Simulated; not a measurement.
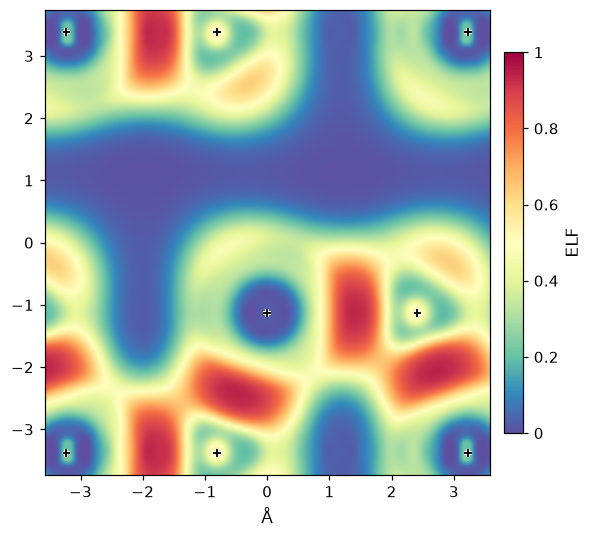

The ELF on a plane through atoms (crosses mark nuclei in the plane).

Computed with Kohn-Sham DFT of a periodic cell, HSE06 form with a typed share of exact exchange, built-in PAW.

Candidates:
A. SiGe, a = 3.90 Å, b = 3.90 Å, c = 6.45 Å, α = 90.00°, β = 90.00°, γ = 120.00°. Space group P6₃mc; a cell that goes back to a database of computed crystals (as listed there, or changed since), not necessarily the ambient phase.
B. AsP, a = 3.69 Å, b = 3.69 Å, c = 9.98 Å, α = 90.00°, β = 90.00°, γ = 120.00°. Space group R3m; a cell that goes back to a database of computed crystals (as listed there, or changed since), not necessarily the ambient phase; not relaxed (largest force 0.4 eV/Å); computed pressure about −2 GPa in this cell.
C. AlP, a = 5.45 Å, b = 5.45 Å, c = 5.45 Å, α = 90.00°, β = 90.00°, γ = 90.00°. Space group F-43m.

Which candidate gave the map?

Candidate A: SiGe on the (110) plane of the conventional cell, which holds Ge and Si. Si–Ge (2.40 Å): the ELF peaks at about 0.95 between the atoms, as expected for a covalent bond.

Timing: 3 timed runs behind this (inputs of 2 to 4 atoms) needed 8.4 to 23 s of wall time each, on 2 threads of Intel Xeon at 2.7 GHz. Launch command: `dft run input.yaml --threads 2 --pin off --max-ram 5632MiB --backend cpu --events-out ev --progress --plain --runs-dir out`. The hosts were shared, so the times are rough. The program was a development build.
